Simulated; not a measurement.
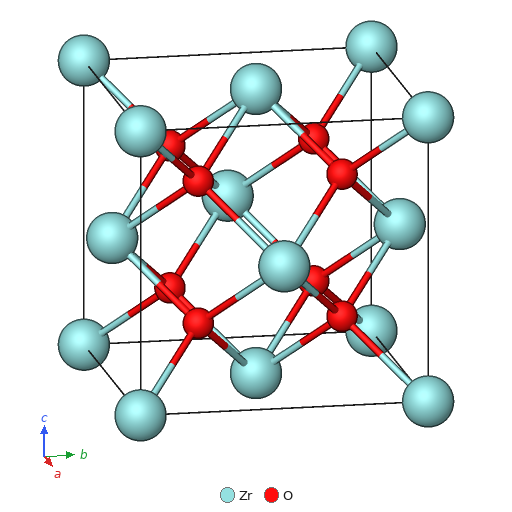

System: ZrO₂, space group Fm-3m (No. 225). The picture shows the conventional cell.

Starting cell:
```yaml
crystal:
  lattice:
    - [0.00000, 2.46334, 2.46334]
    - [2.46334, 0.00000, 2.46334]
    - [2.46334, 2.46334, 0.00000]
  atoms:
    - { symbol: Zr, position: [0.00000, 0.00000, 0.00000] }
    - { symbol: O, position: [0.25000, 0.25000, 0.25000] }
    - { symbol: O, position: [0.75000, 0.75000, 0.75000] }
```

Method: infrared-active and silent optical phonons at the zone centre of an insulator with atoms at rest in the given cell, intensity summed over the level, zero macroscopic field, imaginary frequencies are negative; PAW. Level: PBEsol, no spin polarisation.

wave cutoff 420 eV; k mesh 8×8×8; occupations fixed; pressure 25 GPa.

Describe the result: the infrared spectrum of the zone-centre phonons.

The strongest infrared line is at 334.9 cm⁻¹, the only infrared-active level.

| frequency (cm⁻¹) | degeneracy | infrared ((D/Å)²/amu) |
| --- | --- | --- |
| 334.9 | 3 | 97.3 |
| 639.5 | 3 | 0 |

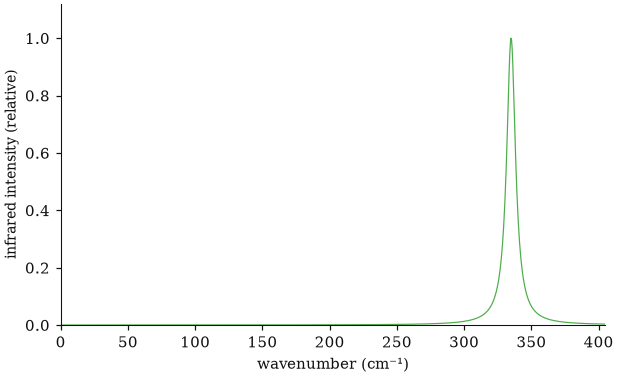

Lines are broadened by Lorentzians of 8 cm⁻¹ full width; the spectrum is scaled to its strongest line. These are zero-field (TO) frequencies; inactive modes don't show.

Run time: the PBEsol phonon run behind this took 25 s of wall time on one thread of Arm Neoverse V1, with a peak memory of 0.47 GiB. The command was `dft run input.yaml --threads 1 --pin off --max-ram 3072MiB --backend cpu --events-out ev --progress --plain --runs-dir out`. The host was shared, so the time is rough. The program was a development build.
